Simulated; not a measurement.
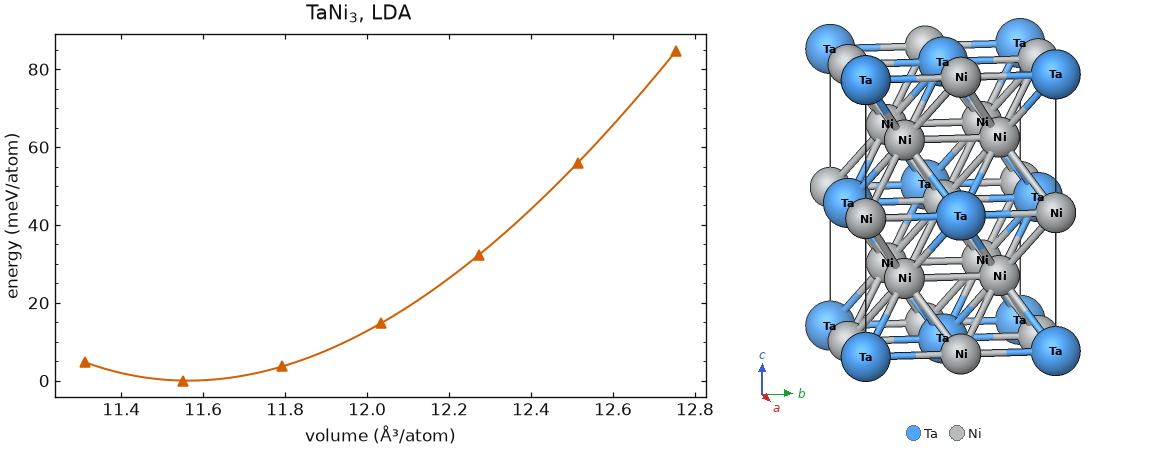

Plotted: energy against volume for TaNi₃, space group Fmmm (No. 69). The conventional cell is drawn beside the plot.

Starting cell:
```yaml
crystal:
  lattice:
    - [0.00000, 2.55115, 3.70454]
    - [2.54639, 0.00000, 3.70454]
    - [2.54639, 2.55115, 0.00000]
  atoms:
    - { symbol: Ta, position: [0.00000, 0.00000, 0.00000] }
    - { symbol: Ni, position: [0.75000, 0.75000, 0.75000] }
    - { symbol: Ni, position: [0.25000, 0.25000, 0.25000] }
    - { symbol: Ni, position: [0.50000, 0.50000, 0.50000] }
```

Calculation: plane-wave DFT, collinear spins; energies at scaled volumes of the given cell, shape and fractions fixed, counted from the fit's minimum, third-order Birch-Murnaghan fit. Level: LDA, collinear spin.

```csv
setting,value
k mesh,8×8×8
occupations,Fermi–Dirac
smearing width,0.05 eV
potentials,built-in PAW
wave cutoff,420 eV
density cutoff,1680 eV
```

This calculation gives: equilibrium volume 11.56 Å³/atom and bulk modulus 265 GPa.

Now the level changes from LDA to r2SCAN. The second calculation uses wave cutoff 500.0 eV. What happens?

The equilibrium volume rises from 11.56 to 12.01 Å³/atom (+3.9 %) and the bulk modulus falls from 265 to 243 GPa (−8.3 %).

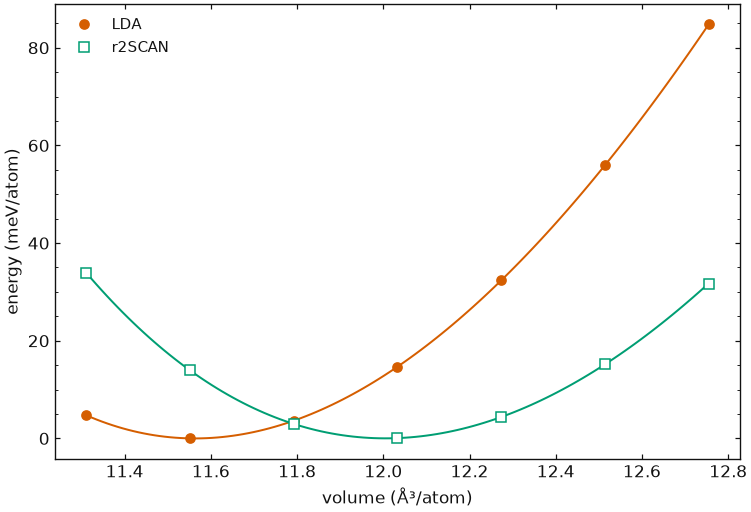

The two results together.

For LDA, limits of the calculation: the atomic fractions, and in a volume scan the shape, are frozen while scaling, which makes layered, chain and framework solids too stiff.

For r2SCAN, limits of the calculation: state may lie high; the atomic fractions, and in a volume scan the shape, are frozen while scaling, which makes layered, chain and framework solids too stiff.

V0 and the bulk modulus come from third-order Birch–Murnaghan fits.

Wall time of the runs with 4 atoms in the input: LDA single point (7 runs), 16 to 21 s each; r2SCAN single point (7 runs), 53 to 65 s each; LDA equation of state, 2 min; r2SCAN equation of state, 6.8 min. They ran on 2 threads of Arm Neoverse V2. This isn't a like-for-like benchmark. The hosts were shared, so the times are rough. The program was a development build.
